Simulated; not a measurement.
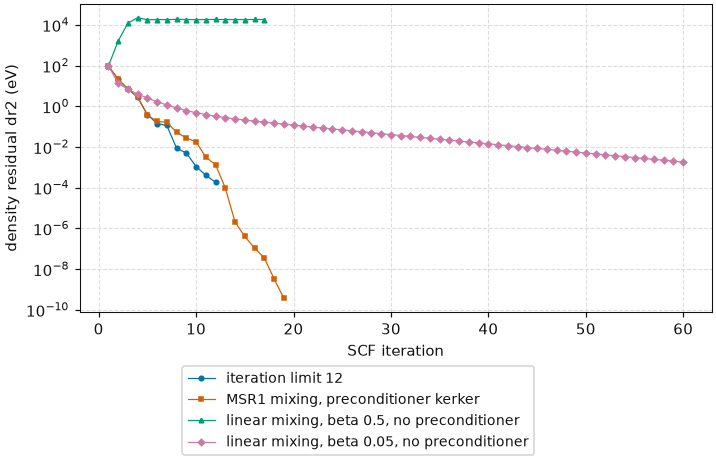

The same cell was run with different SCF settings; each curve is one run.
TiIN (Pmmn, 6 atoms in the cell); DFT, r2SCAN, PAW, plane waves, scalar-relativistic; cutoff 500 eV, 6×5×3 k-mesh, Gaussian smearing of 0.02 eV, collinear spins.

Question: How did each run end?

Answer: “MSR1 mixing, preconditioner kerker” converged in 19 iterations. “iteration limit 12” stopped unconverged after 12 (cut off while converging fast). “linear mixing, beta 0.5, no preconditioner” was cut off by the time limit at iteration 17 (the residual grew by about 2 orders of magnitude and ended in a two-step oscillation of the energy, not drawn). “linear mixing, beta 0.05, no preconditioner” stopped unconverged after 60 (slow but unfinished convergence).

Time and hardware: 4 timed runs behind this (inputs of 6 atoms; 3 unconverged or failed) lasted 70 s to 12 min of wall time each, on 2 threads of Intel Xeon at 2.5 GHz (Skylake/Cascade Lake). The hosts were shared with other jobs. The program was a development build.
